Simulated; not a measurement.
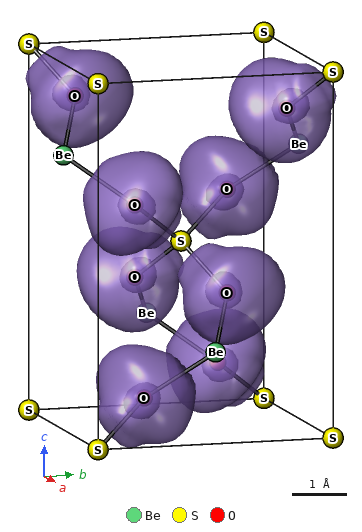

Figure 1: BeSO$_{4}$. Isosurface of the ELF at 0.65 (purple), seen slightly off an axis. Core shells and regions of very low density are left out. Sticks mark near contacts.

Space group I-4; not relaxed (largest force 0.6 eV/Å); computed pressure about −7 GPa in this cell.

Computed with DFT LDA, scalar-relativistic, plane waves, PAW.

In a PAW calculation such maps are meaningful between the atoms, not at the nuclei.

Q: Describe the localisation domains.

A: The ELF exceeds this value in eight regions on O in which the atom's valence shell and bonds are merged, counted in one cell of 12 atoms. Regions shared between cells count once. Profiles from the grid: S–O (1.49 Å): the ELF peaks at about 0.85 between the atoms, as expected for a polar covalent bond. Be–O (1.63 Å): the ELF peaks at about 0.85 in the valence shell of O, 0.6 Å from its nucleus, and is about 0.85 at the midpoint.

Q: What Bader charges does the calculation give?

A: Electrons move from Be and S towards O. Bader charges: Be +1.75, S +3.88 and O −1.41 e.

Q: Metal or insulator at this level of theory?

A: It is gapped, with a Kohn–Sham gap of 6.7 eV on the k-point mesh, an upper bound to the gap of this method.

Timing: the LDA single point behind this (6 atoms in its input) took 2.4 min on one thread of Arm Neoverse V2. Launch command: `dft run input.yaml --threads 1 --pin off --max-ram 2560MiB --backend cpu --events-out ev --progress --plain --runs-dir out`. The host was shared, so the time is rough. The program was a development build.
